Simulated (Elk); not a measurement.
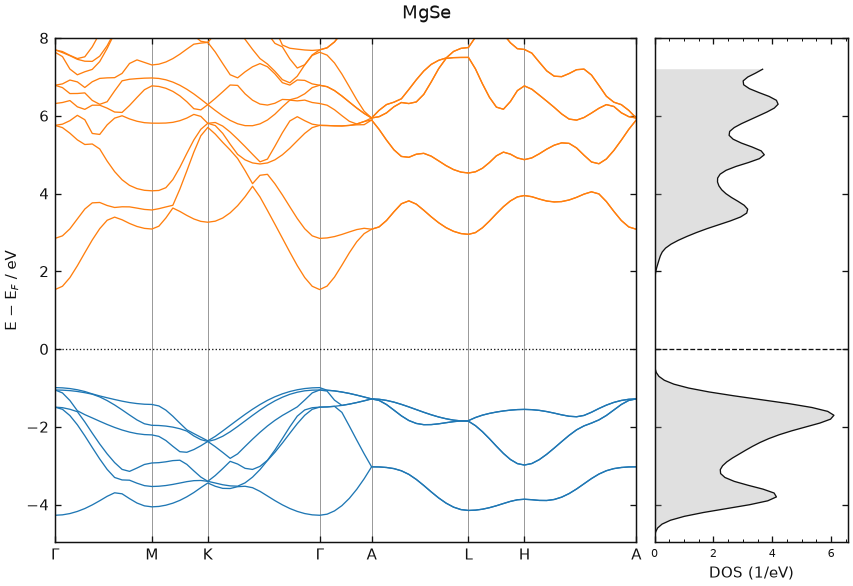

Write a caption that states what the plot shows.

Band structure and density of states of wurtzite MgSe, space group P6_3mc (No. 186), 4 atoms in the cell (a = 4.221 Å, c = 6.817 Å (hexagonal axes)). Method: PBEsol, all-electron APW+lo, no spin polarisation, no spin-orbit coupling, 7×7×4 k mesh (Elk 11.2.3 (patched build)). Energies are counted from the Fermi level. The path runs straight from each named point to the next. The DOS curve is built from the levels of the k mesh with Gaussians 0.55 eV wide, which also blur the band edges; ripples of that width can come from the mesh.

The bands leave a gap. The gap along this path is 2.52 eV and direct: both edges lie at Γ. The top valence level at Γ is a single band, not degenerate (spin aside). The next level lies only 0.06 eV lower. The top valence band spans 1.4 eV and the lowest conduction band 2.7 eV. The direct gaps are 2.52 eV at Γ, 5.62 eV at K and 5.50 eV at H.

Spin-orbit coupling is left out, which matters for Se. LDA, GGA and most meta-GGA functionals understate gaps. The usual form of MgSe is rocksalt.

Run time: the PBEsol band structure behind this (4 atoms in its input) took 66 s of wall time on 4 threads of AMD EPYC 7R13 (Zen 3). Command: `OMP_NUM_THREADS=4 elk`. The host was shared with other jobs.
